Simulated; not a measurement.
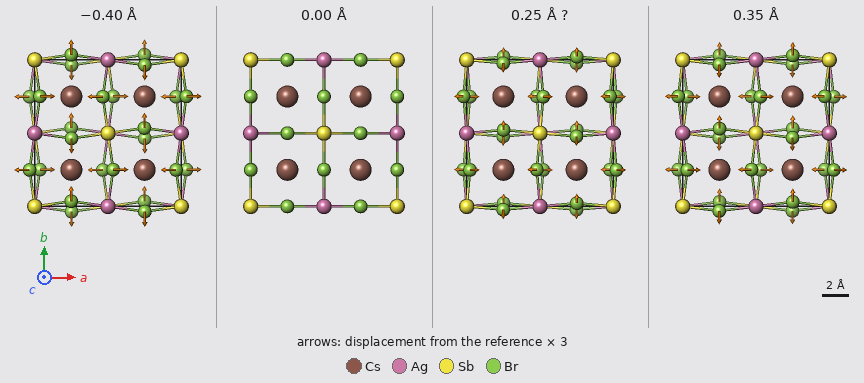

A scan of crystalline Cs2AgSbBr6 (Fm-3m): a normal mode at the zone centre (one arbitrary combination within a set of 3 degenerate modes) is frozen in with the cell fixed, the amplitude being the largest displacement of an atom. The picture is a ball-and-stick view of the conventional cell (4 times the calculation's cell), seen along the c axis. Orange arrows: displacements from the reference. Lengths and directions refer to the drawn axes.

Computed with DFT PBE, scalar-relativistic, plane waves, PAW. Set-up: plane-wave cutoff 420 eV; k-point mesh 4 × 4 × 4; occupations gaussian; smearing width 0.05 eV; no spin polarisation. Energies (free energies at the smearing named) are counted from the relaxed crystal.

| largest displacement (Å) | E − E(ref) (meV/cell) |
| --- | --- |
| −0.40 | 19.8 |
| −0.20 | 0.6 |
| 0.00 | 0.0 |
| 0.05 | 0.0 |
| 0.10 | −0.1 |
| 0.15 | 0.0 |
| 0.25 | ? |
| 0.30 | 5.5 |
| 0.35 | 11.1 |

Question: One row is withheld. What is its energy?

Answer: A straight line between the two neighbours gives 3.7 meV/cell. A cubic through the four nearest rows (0.10, 0.15, 0.30, 0.35) gives, with Lagrange weights, (−0.2000)(−0.1) + (0.5000)(0.0) + (1.0000)(5.5) + (−0.3000)(11.1) = 2.2 meV/cell. The calculation gives 2.2 meV/cell, so the cubic is right to the digits shown and the straight line 1.5 meV/cell too high, as the curve bends upwards here.

The whole profile:

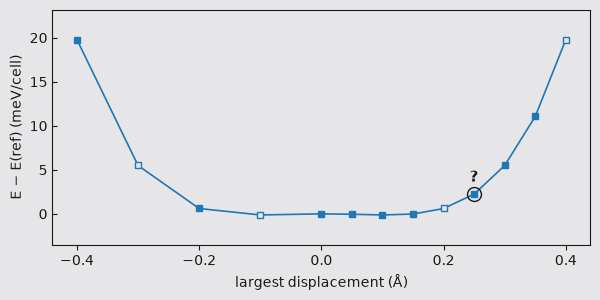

Wall times, where recorded: PBE single point (9 runs, 10 atoms), 9.5 to 15 s each; PBE phonon run, 88 s. They ran on 2 threads of Arm Neoverse V1. Launch command: `dft run input.yaml --threads 2 --pin off --max-ram 5120MiB --backend cpu --events-out ev --progress --plain --runs-dir out`. This isn't a like-for-like benchmark. The hosts were shared with other jobs. The program was a development build.
